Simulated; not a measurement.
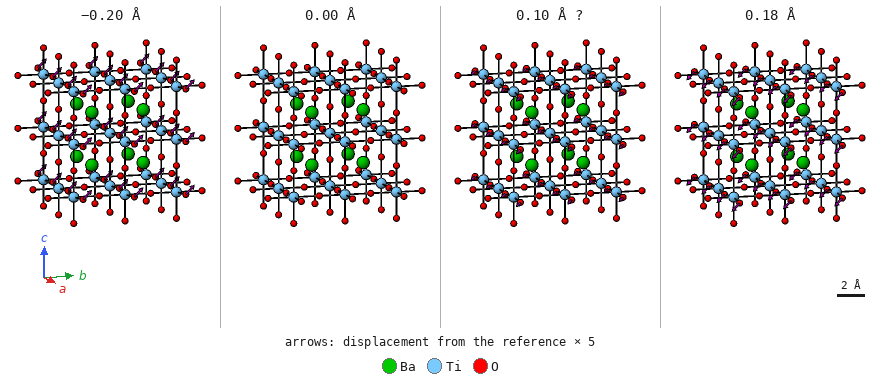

Energy scan for solid BaTiO₃ (Pm-3m), in which an O atom (one in each cell of 5 atoms) is moved towards the nearest copy of atom 1 (Ba) at 2.842 Å, all else fixed. The picture is a ball-and-stick view of the cell of the calculation, repeated 2 × 2 × 2 with one cell outlined, seen slightly off an axis. Purple arrows: displacements from the reference.

Computed with an electronic-structure code, DFT PBE, scalar-relativistic, plane waves, PAW. (plane-wave cutoff 420 eV; k-point mesh 8 × 8 × 8; occupations gaussian; smearing width 0.05 eV; no spin polarisation). Energies (free energies at the smearing named) are counted from the relaxed crystal.

| displacement (Å) | E − E(ref) (meV/cell) |
| --- | --- |
| −0.20 | 107.1 |
| −0.12 | 37.9 |
| −0.04 | 4.2 |
| 0.00 | 0.0 |
| 0.06 | 9.4 |
| 0.08 | 16.8 |
| 0.10 | ? |
| 0.14 | 51.8 |
| 0.16 | 67.9 |
| 0.18 | 86.3 |

### Estimate the missing energy from the other rows, and compare with the calculation.

A straight line between the two neighbours gives 28.5 meV/cell. A cubic through the four nearest rows (0.06, 0.08, 0.14, 0.16) gives, with Lagrange weights, (−0.3000)(9.4) + (1.0000)(16.8) + (0.5000)(51.8) + (−0.2000)(67.9) = 26.3 meV/cell. The calculation gives 26.2 meV/cell, so the cubic is 0.1 meV/cell too high and the straight line 2.3 meV/cell too high, as the curve bends upwards here.

The whole profile:

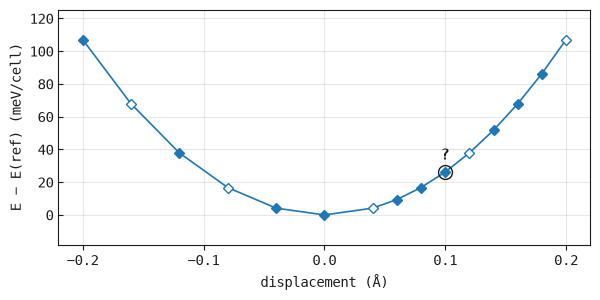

Run times: 10 of the runs behind this (PBE single point; inputs of 5 atoms) needed 4.6 to 24 s of wall time each (median 18 s), on one thread of Arm Neoverse V2. Launch command: `dft run input.yaml --threads 1 --pin off --max-ram 2560MiB --backend cpu --events-out ev --progress --plain --runs-dir out`. The hosts were shared, so the times are rough. The program was a development build.
